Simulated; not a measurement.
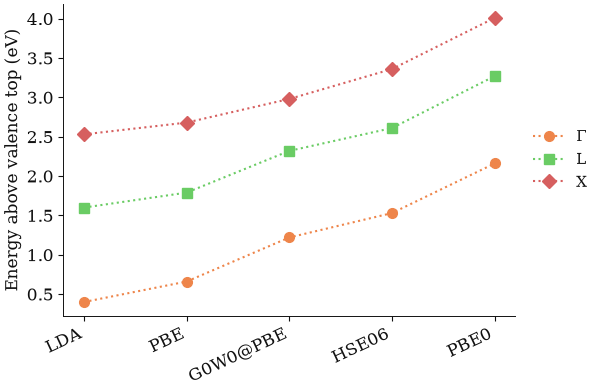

Lowest conduction level at each named k point, counted from the valence-band top at Γ, by several methods on one cell of zincblende CdTe, space group F-43m, 2 atoms in the primitive cell, relaxed with r2SCAN; cubic a = 6.560 Å. All runs are without spin-orbit coupling and carry no moments.

```
  method  program  Γ (eV)  L (eV)  X (eV)
     LDA  unnamed    0.40    1.60    2.53
     PBE  unnamed    0.66    1.79    2.68
G0W0@PBE  unnamed    1.22    2.32    2.98
   HSE06  unnamed    1.53    2.61    3.36
    PBE0  unnamed    2.16    3.27    4.01
```

> What does G0W0@LDA give? It was run as: LDA, built-in PAW set, 4×4×4 k mesh, 420 eV cutoff, fixed occupations, G0W0 with empty bands 265, screening cutoff 140 eV and frequency treatment contour deformation.

It starts from LDA, whose row gives 0.40 eV at Γ. G0W0@LDA gives 1.08 eV at Γ, 2.23 eV at L and 2.96 eV at X, which is +0.68 eV from LDA at Γ.

> Does G0W0@LDA shift these levels rigidly from LDA?

The shifts are +0.68 eV at Γ, +0.63 eV at L and +0.43 eV at X: a spread of 0.25 eV on a mean of 0.58 eV, so one shift doesn't describe them.

> How do the methods rank at Γ?

From low to high: LDA 0.40, PBE 0.66, G0W0@LDA 1.08, G0W0@PBE 1.22, HSE06 1.53, PBE0 2.16 eV.

Settings. LDA: built-in PAW set, 6×6×6 k mesh, 420 eV cutoff, fixed occupations. PBE: built-in PAW set, 6×6×6 k mesh, 420 eV cutoff, Fermi-Dirac smearing of 0.02 eV. G0W0@PBE: PBE, built-in PAW set, 4×4×4 k mesh, 420 eV cutoff, fixed occupations, G0W0 with empty bands 160, screening cutoff 100 eV and frequency treatment contour deformation. HSE06: built-in PAW set, 4×4×4 k mesh, 420 eV cutoff, fixed occupations. PBE0: built-in PAW set, 4×4×4 k mesh, 420 eV cutoff, fixed occupations.

These are six of the 12 methods that were run on this cell. Spin-orbit coupling is left out, which matters for Te. LDA, G0W0@LDA, HSE06 and PBE0: the PAW data sets were made with another functional. LDA, GGA and most meta-GGA functionals understate gaps. G0W0@LDA and G0W0@PBE: the filled d shell of Cd makes GW gaps converge slowly, so they lie under their value at the basis limit. G0W0@LDA and G0W0@PBE: the GW screening of so narrow a gap isn't settled on this k mesh. G0W0@LDA and G0W0@PBE: the k mesh is thin for GW. HSE06 and PBE0: the k mesh is thin for exact exchange. The GW runs differ in bands or cutoffs. The GW values are at finite bands, cutoffs and mesh, short of the basis limit.

Timing: 6 timed runs behind this (inputs of 2 atoms) took 0.6 s to 2.4 min of wall time each (median 12 s), on 2 to 4 threads of various AMD EPYC, Arm Neoverse and Intel Xeon processors, plus one NVIDIA H100 GPU for one of the runs. For example: PBE single point, 0.6 s on 4 threads; LDA single point, 1.9 s on 2 threads; HSE06 single point, 11 s on 4 threads; PBE0 single point, 29 s on 2 threads. Launch command of the longest: `dft run input.yaml --threads 2 --pin off --max-ram 3686MiB --backend cpu --events-out ev --progress --plain --runs-dir out`. The times give a sense of scale, and aren't a controlled comparison. The hosts were shared, so the times are rough. The program was a development build.
